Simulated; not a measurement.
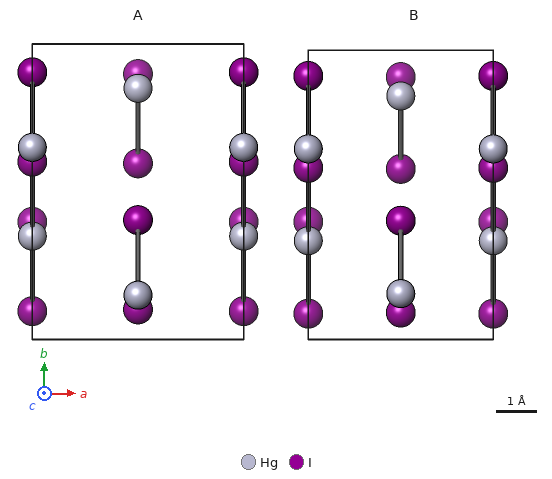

Two geometries of a crystal of HgI₂ (set up in Cmc2_1), drawn at one scale. One is the start of a relaxation, the other its converged end. The picture is a ball-and-stick view of the conventional cell (2 times the calculation's cell), seen along the c axis. Lengths and directions refer to the drawn axes.

The calculation used an electronic-structure code, Kohn-Sham DFT of a periodic cell, PBE, built-in PAW. Set-up: plane-wave cutoff 420 eV; k-point mesh 7 × 7 × 2; occupations fermi-dirac; smearing width 0.05 eV; no spin polarisation; cell and atoms relaxed; force threshold 0.01 eV/Å; at most 40 steps.

Which one is relaxed?

Answer. Structure A is the relaxed one. The run lets cell and atoms move. The energy falls by 23.4 meV per atom in 10 accepted moves (12 points after the start). The largest force component goes from 0.24 to 0.0032 eV/Å. The pressure goes from 1.74 to −0.01 GPa. At 2 points the geometry stayed and the basis and grid were re-selected for the new cell (energy shift of 1.1 meV per atom at most each time). The largest moves relative to the cell, 0.12 Å, are those of I atoms. By element the largest moves are I 0.12 Å, Hg 0.06 Å. The volume changes by +21.4 %, with a 4.734 → 5.411 Å (+14.3 %), b 7.408 → 7.565 Å (+2.1 %), c 13.943 → 14.507 Å (+4.0 %). Among the contacts that change: Hg–I 2.630 → 2.647 Å. The space group stays Cmc2_1 (No. 36).

Limits of the set-up: without a dispersion correction the spacing of layers or molecules that only dispersion holds together is unreliable.

Run time: the PBE cell relaxation behind this (6 atoms in its input) took 7.2 min of wall time on 2 threads of Arm Neoverse V2, with a peak memory of 0.81 GiB. The command was `dft run input.yaml --threads 2 --pin off --max-ram 5632MiB --backend cpu --events-out ev --progress --plain --runs-dir out`. The host was shared, so the time is rough. The program was a development build.
